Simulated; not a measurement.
Given this structure:

```xyz
6
Lattice="3.1901 0.0000 0.0000 0.0000 3.1901 0.0000 0.0000 0.0000 7.8214" Properties=species:S:1:pos:R:3 pbc="T T T"
Si    0.0000    0.0000    2.6206
Si    1.5950    1.5950    1.2901
Mo    0.0000    0.0000    0.0000
Si    1.5950    1.5950    6.5313
Si    0.0000    0.0000    5.2008
Mo    1.5950    1.5950    3.9107
```

> Characterise the structure given above.

Composition: Si2Mo. The symmetry is that of I4/mmm (No. 139), on a body-centred tetragonal lattice. Atoms per cell: 6 (4 Si, 2 Mo). Mo bonds to ten Si at 2.60 to 2.62 Å. Some metal-metal contacts may not be counted. The bonds build a three-dimensional framework.

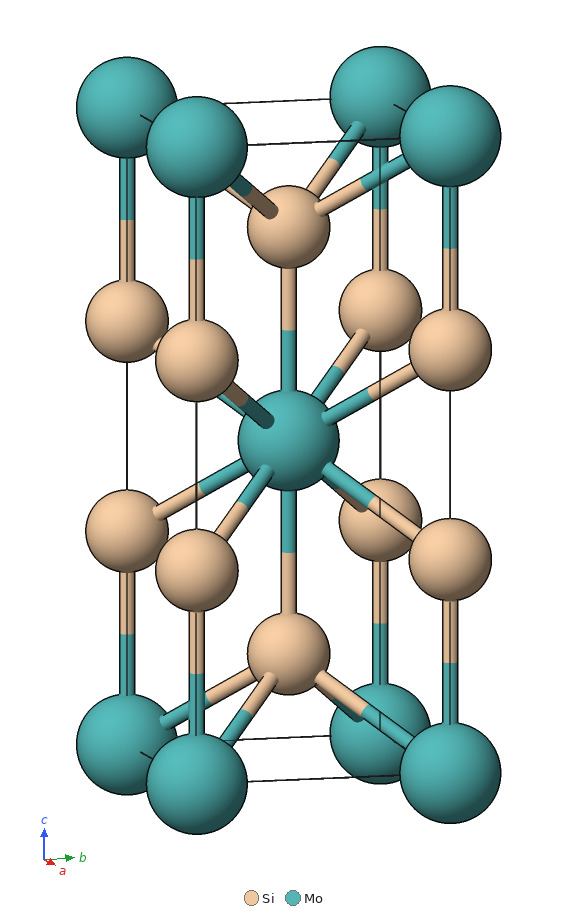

An orthographic ball-and-stick view of the structure, slightly off an axis. Thin lines show the conventional unit cell, with boundary atoms drawn in all their periodic places.

The structure comes from a structure based on an entry of the Crystallography Open Database. The final geometry of a relaxation with the program, DFT PBEsol, scalar-relativistic, plane waves, PAW is shown.

Timing: a run of the PBEsol cell relaxation behind this (3 atoms in its input) needed 3.2 min (wall time) on one thread of Arm Neoverse N1, with a peak memory of 0.56 GiB. Command: `dft run input.yaml --threads 1 --pin off --max-ram 2560MiB --backend cpu --events-out ev --progress --plain --runs-dir out`. The host was shared, and the program was a development build.
